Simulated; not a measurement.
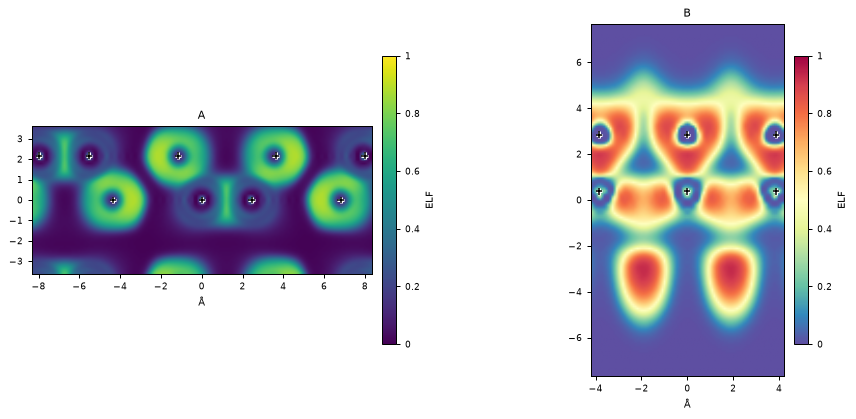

The electron localisation function of 2 systems, each on a plane through atoms (crosses mark nuclei in the plane).

All numbers below come from an electronic-structure code, DFT PBE+D3(BJ), scalar-relativistic, plane waves, PAW.

System 1: GaSe, the (110) plane of the conventional cell. Space group P6₃/mmc.

```cif
data_structure
_symmetry_space_group_name_H-M 'P 1'
_symmetry_Int_Tables_number 1
_cell_length_a 3.7693
_cell_length_b 3.7693
_cell_length_c 15.9664
_cell_angle_alpha 90.000
_cell_angle_beta 90.000
_cell_angle_gamma 120.000
_cell_volume 196.46
loop_
_atom_site_label
_atom_site_type_symbol
_atom_site_fract_x
_atom_site_fract_y
_atom_site_fract_z
_atom_site_occupancy
Ga1 Ga 0.33333 0.66667 0.17349 1
Ga2 Ga 0.66667 0.33333 0.67349 1
Ga3 Ga 0.33333 0.66667 0.32651 1
Ga4 Ga 0.66667 0.33333 0.82651 1
Se1 Se 0.33333 0.66667 0.59970 1
Se2 Se 0.66667 0.33333 0.09970 1
Se3 Se 0.33333 0.66667 0.90030 1
Se4 Se 0.66667 0.33333 0.40030 1
```

System 2: AlP (slab), the (100) plane of the calculation cell, a cut from vacuum to vacuum. Relaxed with some atoms or directions held in place (force components of up to 1.0 eV/Å remain).

```yaml
crystal:
  lattice:
    - [7.71026, 0.00000, 0.00000]
    - [-3.85513, 6.67728, 0.00000]
    - [0.00000, 0.00000, 23.08232]
  atoms:
    - { symbol: P, position: [0.50000, 0.00000, 0.34659] }
    - { symbol: P, position: [0.50000, 0.50000, 0.34659] }
    - { symbol: P, position: [0.00000, 0.00000, 0.34659] }
    - { symbol: P, position: [0.00000, 0.50000, 0.34659] }
    - { symbol: Al, position: [0.16667, 0.83333, 0.38068] }
    - { symbol: Al, position: [0.16667, 0.33333, 0.38068] }
    - { symbol: Al, position: [0.66667, 0.83333, 0.38068] }
    - { symbol: Al, position: [0.66667, 0.33333, 0.38068] }
    - { symbol: P, position: [0.66667, 0.83333, 0.48295] }
    - { symbol: P, position: [0.66667, 0.33333, 0.48295] }
    - { symbol: P, position: [0.16667, 0.83333, 0.48295] }
    - { symbol: P, position: [0.16667, 0.33333, 0.48295] }
    - { symbol: Al, position: [0.33333, 0.66667, 0.51281] }
    - { symbol: Al, position: [0.33333, 0.16667, 0.51281] }
    - { symbol: Al, position: [0.83333, 0.66667, 0.51281] }
    - { symbol: Al, position: [0.83333, 0.16667, 0.51281] }
    - { symbol: P, position: [0.83333, 0.66667, 0.62015] }
    - { symbol: P, position: [0.83333, 0.16667, 0.62015] }
    - { symbol: P, position: [0.33333, 0.66667, 0.62015] }
    - { symbol: P, position: [0.33333, 0.16667, 0.62015] }
    - { symbol: Al, position: [0.50000, 0.50000, 0.64692] }
    - { symbol: Al, position: [0.50000, 0.00000, 0.64692] }
    - { symbol: Al, position: [0.00000, 0.50000, 0.64692] }
    - { symbol: Al, position: [0.00000, 0.00000, 0.64692] }
```

Q: Which map belongs to which system?

A: Panel A is system 1, GaSe: the plane holds Ga and Se. Ga–Ga (2.44 Å): the ELF peaks at about 0.70 between the atoms. Panel B is system 2, AlP: the plane holds Al and P. Al–P (2.48 Å): the ELF peaks at about 0.90 in the valence shell of P, 0.9 Å from its nucleus, and is about 0.90 at the midpoint.

Wall-clock times: PBE+D3(BJ) cell relaxation (8 atoms), 38 s on one thread of AMD EPYC 9R45 (Zen 5); PBE+D3(BJ) relaxation (24 atoms), 65 s on 2 threads of Arm Neoverse V1. Launch command of the longer: `dft run input.yaml --threads 2 --pin off --max-ram 6144MiB --backend cpu --events-out ev --progress --plain --runs-dir out`. This isn't a like-for-like benchmark. The hosts were shared with other jobs. The program was a development build.
